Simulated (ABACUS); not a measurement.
# Sm (P6_3/mmc) in ABACUS: notebook

One crystal, Sm, is run at these levels: PBE; tasks: single point.

Program: ABACUS 3.10.1. These are calculated values, not measurements. Logs are shortened: lines on timing, memory, paths and dates and some standing lists are left out, and cuts for length are marked.

## Step 1: The structure

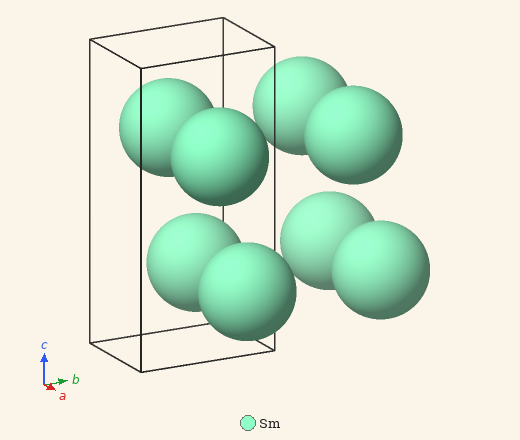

The structure, seen slightly off an axis (samarium green).

This isn't the form of Sm at room conditions, which is rhombohedral.

## Step 2: Single point, PBE, collinear spin, ferromagnetic start

Contents of INPUT:

```
INPUT_PARAMETERS
suffix              Sm
calculation         scf
basis_type          pw
pseudo_dir          ./
symmetry            1
dft_functional      pbe
ecutwfc             50
pseudo_rcut         10
nspin               2
nbands              15
ks_solver           dav
smearing_method     fd
smearing_sigma      0.00367493
scf_thr             1e-08
scf_nmax            100
mixing_type         broyden
mixing_beta         0.4
cal_force           1
cal_stress          1
kpar                4
```

Contents of STRU:

```
ATOMIC_SPECIES
Sm 150.3600 Sm.upf

LATTICE_CONSTANT
1.8897261246

LATTICE_VECTORS
3.6440000000 0.0000000000 0.0000000000
-1.8220000000 3.1557965714 0.0000000000
0.0000000000 0.0000000000 5.8760000000

ATOMIC_POSITIONS
Direct

Sm
0.0
2
0.6666666667 0.3333333333 0.7500000000 1 1 1 mag 0
0.3333333333 0.6666666667 0.2500000000 1 1 1 mag 0
```

Contents of KPT:

```
K_POINTS
0
Gamma
8 8 5 0 0 0
```

Potentials or basis: PseudoDojo NC SR 0.4.1 PBE standard, lanthanides 3+ (f in core), plane waves.

On the command line:

```sh
OMP_NUM_THREADS=1 mpirun -np 4 abacus > log
```

running log:

```text
ABACUS v3.10.1

               Atomic-orbital Based Ab-initio Computation at UStc

 ------------------------------------------------------------------------------------

 READING GENERAL INFORMATION
                           global_out_dir = OUT.Sm/
                           global_in_card = INPUT
                               pseudo_dir = ./
                              orbital_dir =
                                    DSIZE = 4
                                    GSIZE = 1

 READING UNITCELL INFORMATION
                                    ntype = 1
                  lattice constant (Bohr) = 1.88973
              lattice constant (Angstrom) = 1

 READING ATOM TYPE 1
                               atom label = Sm
                      L=0, number of zeta = 1
                      L=1, number of zeta = 1
                      L=2, number of zeta = 1
             number of atom for this type = 2
               magnetization of element 1 = 0
          Autoset magnetism for this atom = 1
          Autoset magnetism for this atom = 1

                        TOTAL ATOM NUMBER = 2
DIRECT COORDINATES
    atom                   x                   y                   z     mag                  vx                  vy                  vz
taud_Sm1            0.6666666667        0.3333333333        0.7500000000  1.0000        0.0000000000        0.0000000000        0.0000000000
taud_Sm2            0.3333333333        0.6666666667        0.2500000000  1.0000        0.0000000000        0.0000000000        0.0000000000

                          Volume (Bohr^3) = 456.001
                             Volume (A^3) = 67.5723

 Lattice vectors: (Cartesian coordinate: in unit of a_0)
               +3.644                  +0                  +0
               -1.822             +3.1558                  +0
                   +0                  +0              +5.876
 Reciprocal vectors: (Cartesian coordinate: in unit of 2 pi/a_0)
            +0.274424           +0.158439                  -0
                   -0           +0.316877                  -0
                   +0                  -0           +0.170184
 The esolver type has been set to : ksdft_pw

                PAO radial cut off (Bohr) = 10

 Read in pseudopotential file is Sm.upf
                     pseudopotential type = NC
          exchange-correlation functional = PBE
                 nonlocal core correction = 1
                        valence electrons = 11
                                     lmax = 3
                           number of zeta = 4
                     number of projectors = 7
                           L of projector = 0
                           L of projector = 0
                           L of projector = 1
                           L of projector = 1
                           L of projector = 2
                           L of projector = 2
                           L of projector = 3
     initial pseudo atomic orbital number = 20
 The readin total magnetization is 2

 SETUP THE ELECTRONS NUMBER
            electron number of element Sm = 11
      total electron number of element Sm = 22
            AUTOSET number of electrons:  = 22
                           occupied bands = 11
                                   NBANDS = 15
                                   NLOCAL = 18

%%%%%%%%%%%%%%%%%%%%%%%%%%%%%%%%%%%%%%%%%%%%%%%%%%%%%%%%%%%%%%%%%%%%%%%%%%%%%%%%%%%%%%%%%%%%%%%%%%%%%%%%%%
 Warning: the number of valence electrons in pseudopotential > 8 for Sm: [Xe] 4f6 6s2
 Pseudopotentials with additional electrons can yield (more) accurate outcomes, but may be less efficient.
 If you're confident that your chosen pseudopotential is appropriate, you can safely ignore this warning.
%%%%%%%%%%%%%%%%%%%%%%%%%%%%%%%%%%%%%%%%%%%%%%%%%%%%%%%%%%%%%%%%%%%%%%%%%%%%%%%%%%%%%%%%%%%%%%%%%%%%%%%%%%

 SETUP THE PLANE WAVE BASIS
 energy cutoff for charge/potential (unit:Ry) = 200
            fft grid for charge/potential = [ 32, 32, 50 ]
                        fft grid division = [ 1, 1, 1 ]
        big fft grid for charge/potential = [ 32, 32, 50 ]
                                     nbxx = 51200
                                     nrxx = 51200

 SETUP PLANE WAVES FOR CHARGE/POTENTIAL
                    number of plane waves = 21793
                         number of sticks = 649

 PARALLEL PW FOR CHARGE/POTENTIAL
     PROC   COLUMNS(POT)             PW
        1            649          21793
 --------------- sum -------------------
        1            649          21793
                            number of |g| = 1088
                                  max |g| = 18.0867
                                  min |g| = 0

----------- Double Check Mixing Parameters Begin ------------
mixing_type: broyden
mixing_beta: 0.4
mixing_gg0: 1
mixing_gg0_min: 0.1
[... 65 lines left out ...]
                        ROTATION MATRICES = 24
                               nkstot_ibz = 30
K-POINTS REDUCTION ACCORDING TO SYMMETRY
     IBZ    DIRECT_X    DIRECT_Y    DIRECT_Z  WEIGHT  ibz2bz
       1  0.00000000  0.00000000  0.00000000  0.0031       0
       2 -0.12500000  0.12500000  0.00000000  0.0187       1
       3 -0.25000000  0.25000000  0.00000000  0.0187       2
       4 -0.37500000  0.37500000  0.00000000  0.0187       3
       5  0.50000000  0.50000000  0.00000000  0.0094       4
       6 -0.12500000  0.25000000  0.00000000  0.0187       9
[... 22 lines left out ...]
      29  0.50000000  0.25000000  0.40000000  0.0375     146
      30  0.37500000  0.37500000  0.40000000  0.0375     147

                               nkstot now = 30
[... K-POINTS DIRECT COORDINATES: 30 rows ...]

           k-point number in this process = 8
       minimum distributed K point number = 7
[... stars of the k points ...]
                             nks(nspin=2) = 16
                          nkstot(nspin=2) = 60

[... K-POINTS CARTESIAN COORDINATES: 16 rows ...]

[... K-POINTS DIRECT COORDINATES: 16 rows ...]

 SETUP PLANE WAVES FOR WAVE FUNCTIONS
     energy cutoff for wavefunc (unit:Ry) = 50
              fft grid for wave functions = [ 32, 32, 50 ]
                    number of plane waves = 3935
                         number of sticks = 211

 PARALLEL PW FOR WAVE FUNCTIONS
     PROC   COLUMNS(POT)             PW
        1            211           3935
 --------------- sum -------------------
        1            211           3935

 SETUP NONLOCAL PSEUDOPOTENTIALS IN PLANE WAVE BASIS
 Sm non-local projectors:
 projector 1 L=0
 projector 2 L=0
 projector 3 L=1
 projector 4 L=1
 projector 5 L=2
 projector 6 L=2
 projector 7 L=3
      TOTAL NUMBER OF NONLOCAL PROJECTORS = 50

 Init Non-Local PseudoPotential table :
 Init Non-Local-Pseudopotential done.

                                     npwx = 2731

 Make real space PAO into reciprocal space.
       max mesh points in Pseudopotential = 1001
     dq(describe PAO in reciprocal space) = 0.01
                                    max q = 853

 number of pseudo atomic orbitals for Sm is 4
WARNING: norm of atomic wavefunction # 3 of atomic type Sm is 0.999573, renormalized
WARNING: norm of atomic wavefunction # 4 of atomic type Sm is 0.99888, renormalized

 -------------------------------------------
 SELF-CONSISTENT
 -------------------------------------------
                                 init_chg = atomic

 PW ALGORITHM --------------- ION=   1  ELEC=   1--------------------------------
 Notice: Threshold on eigenvalues was too large.
 hsover_error=0.22 > DRHO=0.0132611
 Origin diag ethr = 0.01
 New diag ethr = 6.02778e-05
          total magnetism (Bohr mag/cell) = 0.701691
       absolute magnetism (Bohr mag/cell) = 0.701804
                        nelec for spin up = 11.3508
                      nelec for spin down = 10.6492

 Density error is 0.0133409622978
                          Error Threshold = 6.02778146185e-05
----------------------------------------------------------
     Energy           Rydberg                 eV
----------------------------------------------------------
 E_KohnSham     -160.2596719793      -2180.4446985297
 E_Harris       -160.6524453054      -2185.7886537870
 E_Fermi        0.7787285569         10.5951455691
----------------------------------------------------------
[... 103 lines left out ...]
 Density error is 9.84781405183e-09
                          Error Threshold = 1.83841669858e-10
----------------------------------------------------------
     Energy           Rydberg                 eV
----------------------------------------------------------
 E_KohnSham     -160.2664785163      -2180.5373062163
 E_KS(sigma->0) -160.2653041835      -2180.5213285984
 E_Harris       -160.2663913597      -2180.5361203900
 E_band         -13.5873561998       -184.8654650732
 E_one_elec     -25.7666842211       -350.5737239735
 E_Hartree      19.7888815218        269.2415457436
 E_xc           -39.8807678902       -542.6056839228
 E_Ewald        -114.4055592611      -1556.5674888277
 E_entropy(-TS) -0.0023486657        -0.0319552359
 E_descf        0.0000000000         0.0000000000
 E_exx          0.0000000000         0.0000000000
 E_Fermi        0.7731444814         10.5191703238
----------------------------------------------------------

 charge density convergence is achieved
 final etot is -2180.5373062 eV
 EFERMI = 10.519170324 eV

 STATE ENERGY(eV) AND OCCUPATIONS    NSPIN == 2
SPIN UP :
 1/8 kpoint (Cartesian) = 0.0000 0.0000 0.0000 (2731 pws)
       1       -30.5687     0.00312500
       2       -30.4724     0.00312500
       3       -10.4221     0.00312500
       4       -9.66819     0.00312500
       5       -9.66819     0.00312500
       6       -9.54553     0.00312500
       7       -9.54553     0.00312500
       8       -9.51628     0.00312500
       9        6.18378     0.00312500
      10        8.48617     0.00312500
      11        12.1183    4.02317e-17
      12        12.1183    4.02317e-17
      13        12.1798    1.17704e-17
      14        12.1993    7.96977e-18
      15        12.7545    1.19962e-22
[... 71 lines left out ...]
       2       -30.4590      0.0187500
       3       -10.3000      0.0187500
       4       -9.90382      0.0187500
       5       -9.85856      0.0187500
       6       -9.71770      0.0187500
       7       -9.60689      0.0187500
       8       -9.57033      0.0187500
       9        7.24581      0.0187500
      10        9.43655      0.0187500
      11        10.8186    4.69199e-05
      12        10.8398    3.07208e-05
      13        11.9629    5.40730e-15
      14        12.2789    9.73053e-18
      15        12.9727    9.15544e-24

[... levels at 10 further k points ...]

------------------------------------------------------------------------------------------
 TOTAL-FORCE (eV/Angstrom)
------------------------------------------------------------------------------------------
                       Sm1         0.0000000000         0.0000000000         0.0000000000
                       Sm2         0.0000000000         0.0000000000         0.0000000000
------------------------------------------------------------------------------------------

----------------------------------------------------------------
 TOTAL-STRESS (KBAR)
----------------------------------------------------------------
         1.2788935364         0.0000000000        -0.0000000000
         0.0000000000         1.2788935364        -0.0000000000
         0.0000000000        -0.0000000000        -4.5794100549
----------------------------------------------------------------
 TOTAL-PRESSURE: -0.673874 KBAR

 --------------------------------------------
 !FINAL_ETOT_IS -2180.5373062163112081 eV
 --------------------------------------------
```

Wall time 4 s (4 MPI ranks of AMD EPYC 9R45 (Zen 5), shared host); peak memory 0.36 GiB.

What came out:

| Quantity | Value |
| --- | --- |
| Free energy | -2180.5373 eV |
| Band gap on the k mesh | none (metal or under the smearing width) |
| Net moment | 0.00 μB per cell |
| Absolute moment | 0.00 μB per cell |

Caveat: the magnetic or orbital state may not be the lowest; all typed moments are zero, and the program then starts from 1 μB on every atom; spin-orbit coupling is left out, which moves the levels of the heavy elements; the 4f electrons are frozen in the core as for a trivalent ion, so they carry no moment and show no levels. The state reached can hang on the start; a lower one may exist.

## Step 3: Single point, PBE, collinear spin, ferromagnetic start (atoms moved at random, drawn with an rms of 0.05 Å)

INPUT: that of step 2 with these lines changed.

```diff
@@ -20,2 +20,4 @@
 cal_stress          1
-kpar                4
+out_chg             1
+out_pot             2
+out_elf             1
```

STRU: that of step 2 with these lines changed.

```diff
@@ -17,3 +17,3 @@
 2
-0.6666666667 0.3333333333 0.7500000000 1 1 1 mag 0
-0.3333333333 0.6666666667 0.2500000000 1 1 1 mag 0
+0.6836790000 0.3465280000 0.7544830000 1 1 1 mag 0
+0.3210770000 0.6597420000 0.2556800000 1 1 1 mag 0
```

KPT is that of step 2.

Potentials or basis: PseudoDojo NC SR 0.4.1 PBE standard, lanthanides 3+ (f in core), plane waves.

On the command line:

```sh
OMP_NUM_THREADS=1 mpirun -np 4 abacus > log
```

It took 26 s on 4 MPI ranks of AMD EPYC 9R45 (Zen 5), shared host; peak memory 0.48 GiB.

Results (log left out):

```yaml
Free_energy: -2180.5344 eV
Largest_force: 0.064 eV/Å
Band_gap_on_the_k_mesh: none (metal or under the smearing width)
Net_moment: 0.00 μB per cell
Absolute_moment: 0.00 μB per cell
```

Forces in eV/Å, atoms in the order of the input:
```
Sm  -0.047 -0.041  0.012
Sm   0.047  0.041 -0.012
```

Levels at points of the mesh, in eV from the Fermi level:
Spin up:
```tsv
k point	band 8	band 9	band 10	band 11	band 12	band 13	band 14	band 15
(0.00, 0.00, 0.00)	-20.04	-4.34	-2.03	1.56	1.63	1.64	1.67	2.17
(0.50, 0.00, 0.00)	-20.18	-1.50	-1.49	-0.96	0.56	1.21	1.42	2.02
(0.00, 0.50, 0.00)	-20.17	-1.63	-1.50	-1.18	0.64	1.37	1.63	2.12
(0.50, 0.50, 0.00)	-20.17	-1.60	-1.50	-1.13	0.62	1.39	1.54	2.09
```
Spin down:
| k point | band 7 | band 8 | band 9 | band 10 | band 11 | band 12 | band 13 | band 14 | band 15 |
| --- | --- | --- | --- | --- | --- | --- | --- | --- | --- |
| (0.00, 0.00, 0.00) | -20.06 | -20.04 | -4.34 | -2.03 | 1.56 | 1.63 | 1.64 | 1.67 | 2.17 |
| (0.50, 0.00, 0.00) | -20.31 | -20.18 | -1.50 | -1.49 | -0.96 | 0.56 | 1.21 | 1.42 | 2.02 |
| (0.00, 0.50, 0.00) | -20.22 | -20.17 | -1.63 | -1.50 | -1.18 | 0.64 | 1.37 | 1.63 | 2.12 |
| (0.50, 0.50, 0.00) | -20.24 | -20.17 | -1.60 | -1.50 | -1.13 | 0.62 | 1.39 | 1.54 | 2.09 |

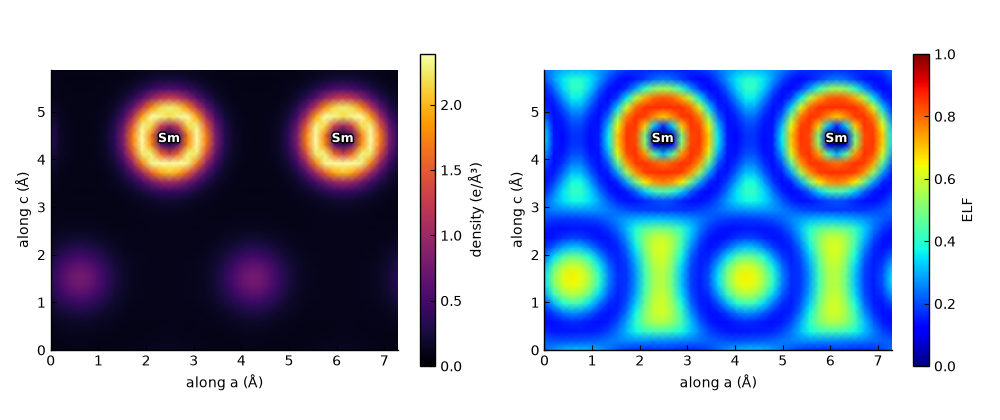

Density (left) and ELF (right) in the ac plane at y = 0.347 (fractional), which holds Sm. Only atoms in the plane are labelled. Both are smooth pseudo-fields of the valence electrons: close to the nuclei they are not physical.

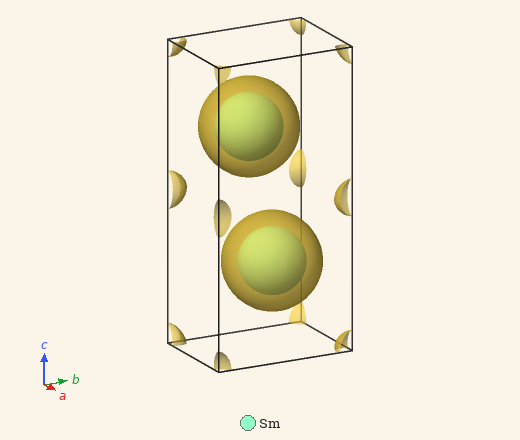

Surface of ELF = 0.68, just under the lower of the main maxima, in one cell; it is cut at the cell's faces.

ELF peaks at 0.74 between the atoms, 2.5 Å from Sm.

Caveat: the magnetic or orbital state may not be the lowest; all typed moments are zero, and the program then starts from 1 μB on every atom; spin-orbit coupling is left out, which moves the levels of the heavy elements; the 4f electrons are frozen in the core as for a trivalent ion, so they carry no moment and show no levels.
